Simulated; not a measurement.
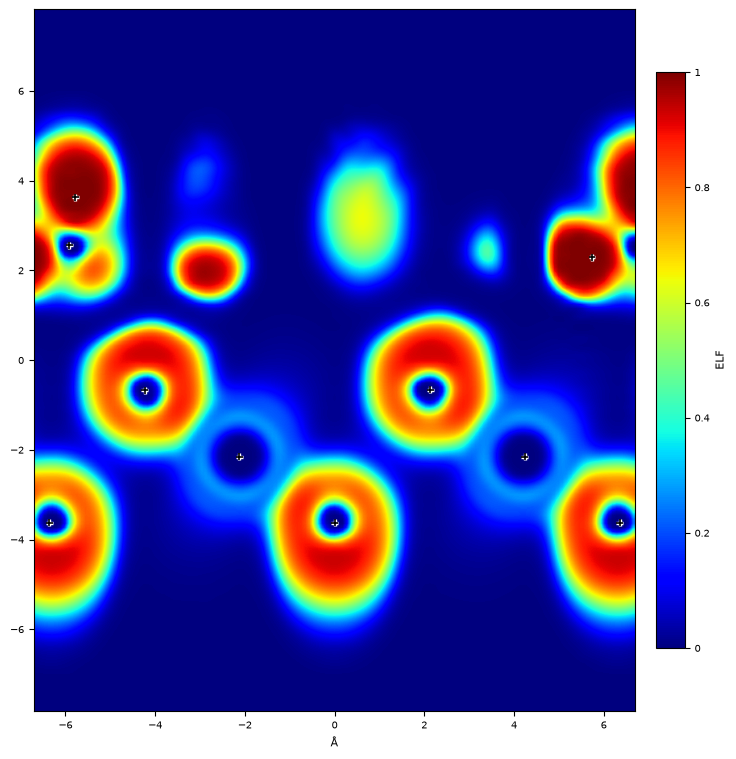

The electron localisation function on a plane through atoms (crosses mark nuclei in the plane).

These are results of DFT PBE+D3(BJ), scalar-relativistic, plane waves, PAW, not measurements.

Candidates:
A. SnS2 (slab), a = 7.34 Å, b = 7.34 Å, c = 18.96 Å, α = 90.00°, β = 90.00°, γ = 120.00°. 
B. PtS2 (slab), a = 7.17 Å, b = 7.17 Å, c = 18.41 Å, α = 90.00°, β = 90.00°, γ = 120.00°. 
C. Sn4H6C2SeS8 (slab), a = 7.34 Å, b = 7.34 Å, c = 22.94 Å, α = 90.00°, β = 90.00°, γ = 120.00°. 

> Which system is this?

Candidate C: Sn4H6C2SeS8 on the (110) plane of the calculation cell, a cut from vacuum to vacuum, which holds S, Sn, C and H. C–H (1.10 Å): the ELF climbs to about 1 towards the hydrogen, as it does in any bond to H; an ordinary covalent bond to hydrogen. Sn–S (2.58 Å): the ELF peaks at about 0.85 in the valence shell of S, 0.8 Å from its nucleus, and is about 0.55 at the midpoint.

Time and hardware: 3 timed runs behind this (PBE+D3(BJ) relaxation; inputs of 12 to 21 atoms) took 19 s to 25 min of wall time each, on 2 threads of various Arm Neoverse and Intel Xeon processors. The hosts were shared, and the program was a development build.
